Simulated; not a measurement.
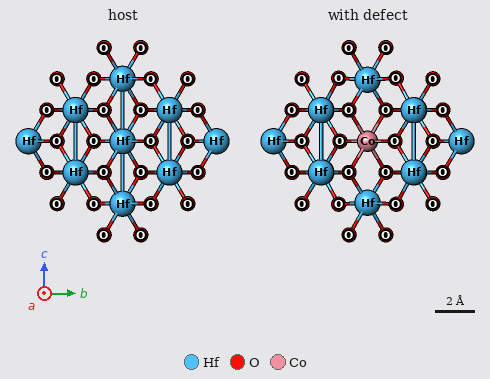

Left: perfect HfO2. Right: the same region with one point defect, after relaxing the atoms in a supercell of 48 sites. A ball-and-stick model of the atoms within 5.4 Å of one point, in a slice 5.0 Å thick across the line of sight, seen along the a axis.

These are results of DFT PBEsol, scalar-relativistic, plane waves, PAW, not measurements. Settings: plane-wave cutoff 420 eV; k-point mesh 2 × 2 × 2; occupations gaussian; smearing width 0.01 eV; mesh shifted by (0.5, 0.5, 0.5); collinear spin. The cell is small and the k-mesh coarse, so the numbers are rough. A uniform background neutralises the charged cell. The axes drawn are those of the host's conventional cell.

**What kind of defect was made?**

A hafnium atom is replaced by cobalt.

The charge state of the cell is −1.

**What does the relaxation do around it?**

In the host the Hf atom has 6 O at 2.08 to 2.09 Å; the Co atom ends with 6 O at 2.00 to 2.09 Å. Of the host's atoms, an oxygen atom moves furthest from its site, by 0.08 Å. The cell's net moment is 4.00 μB.

Wall time of the runs with 48 atoms in the input, where recorded: PBEsol single point, 11 s on 4 threads of AMD EPYC 9B14 (Zen 4); PBEsol relaxation, 4.5 min on 4 threads of AMD EPYC 7B13 (Zen 3). The times give a sense of scale, and aren't a controlled comparison. The machines were shared with other jobs. The program was a development build.
